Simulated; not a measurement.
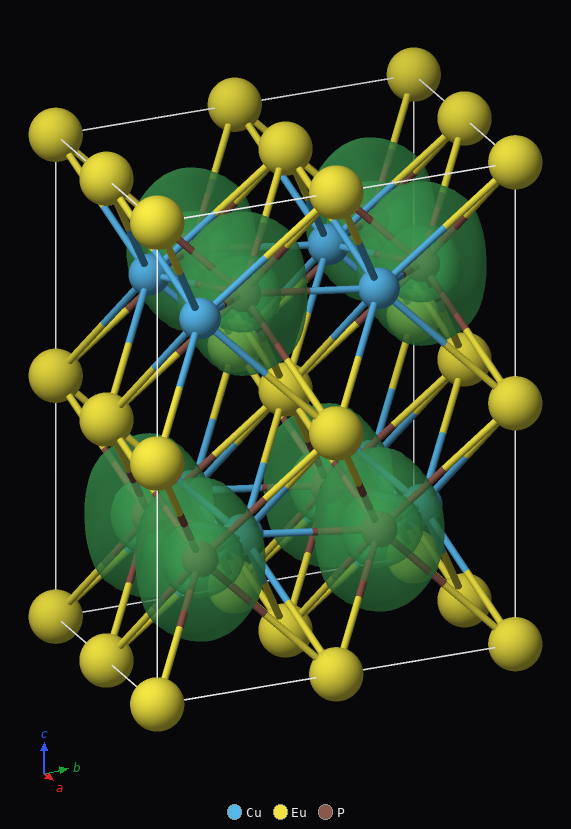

*EuCuP. Isosurface of the ELF at 0.7 (green), seen slightly off an axis. Only the valence region is drawn (cores and ρ < 0.01 e/Å³ removed). Sticks mark near contacts.*

Space group P6₃/mmc; a cell that goes back to a database of computed crystals (as listed there, or changed since), not necessarily the ambient phase; no Hubbard U on the f states and no spin–orbit coupling; spin-polarised.

The calculation used an electronic-structure code, DFT PBE, scalar-relativistic, plane waves, PAW.

Question: What do the ELF domains correspond to?

Answer: At this value the surface marks out eight regions wrapped around P (the valence shell of each), counted in one cell of 24 atoms. Regions shared between cells count once. Along the contacts the grid gives the following. Cu–P (2.34 Å): the ELF peaks at about 0.85 in the valence shell of P, 0.8 Å from its nucleus, and is about 0.50 at the midpoint. Eu–Cu (3.11 Å): the ELF is about 0.10 at the midpoint: no localised pair shows between them.

Question: How are the moments arranged in this solution?

Answer: Parallel moments (a ferromagnetic arrangement) in this solution; site moments Eu: +6.7 μB (×8) in one cell of 24 atoms, with smaller moments on other sites: P (up to −0.05 μB).

The PBE single point behind this (24 atoms in its input) needed 38 s on 8 threads of Arm Neoverse V1, with a peak memory of 3.8 GiB. Launch command: `dft run input.yaml --threads 8 --pin off --max-ram 14336MiB --backend cpu --events-out ev --progress --plain --runs-dir out`. The host was shared, and the program was a development build.
